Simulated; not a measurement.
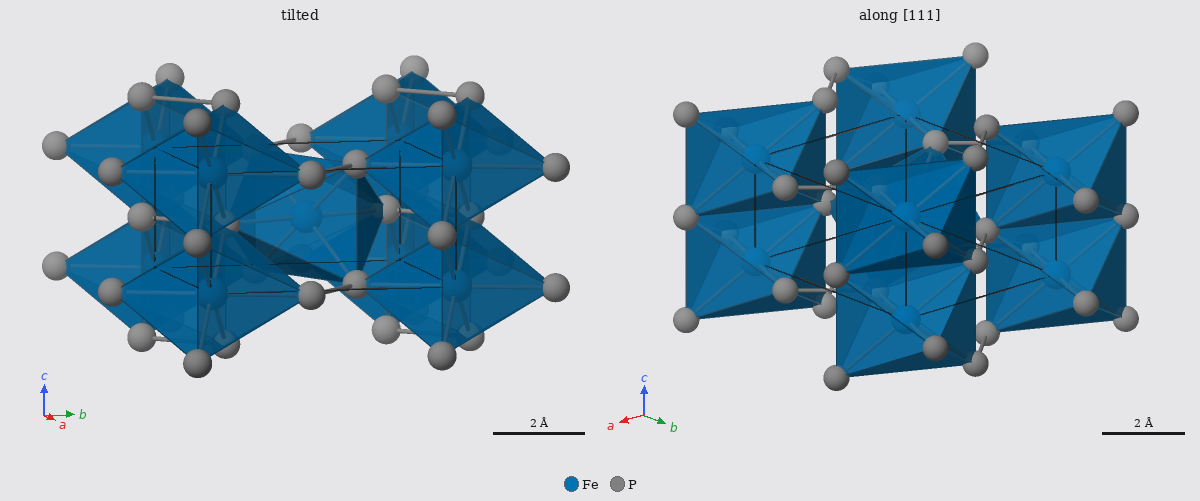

Polyhedral representation of a periodic structure, projected slightly off an axis and along [111]. The parallelepiped is the conventional unit cell. Some atoms of the next cells are drawn as well. Cell: a = 4.920 Å, b = 5.587 Å, c = 2.682 Å, α = 90.00°, β = 90.00°, γ = 90.00°.

Caption:

- It has the composition FeP2.
- Space group Pnnm (No. 58), lattice primitive orthorhombic.
- Content of the cell: 2 Fe, 4 P (Z = 2).
- The polyhedra are FeP6 octahedra; they share corners and edges.
- The coordination shell of Fe holds six P in a distorted octahedral arrangement at about 2.2 Å. Each P atom is coordinated by three Fe and one P (about 2.2 Å to Fe, 2.2 Å to P). Some metal-metal contacts may not be counted.
- The bonds build a three-dimensional framework.

The cell started as a structure listed in the Materials Project. The structure drawn was relaxed with the program, DFT PBE+D3(BJ), scalar-relativistic, plane waves, PAW.

Timing: the PBE+D3(BJ) cell relaxation behind this (6 atoms in its input) took 79 s (wall time) on one thread of Intel Xeon 6975P-C (Granite Rapids). The host was shared with other jobs. The program was a development build.
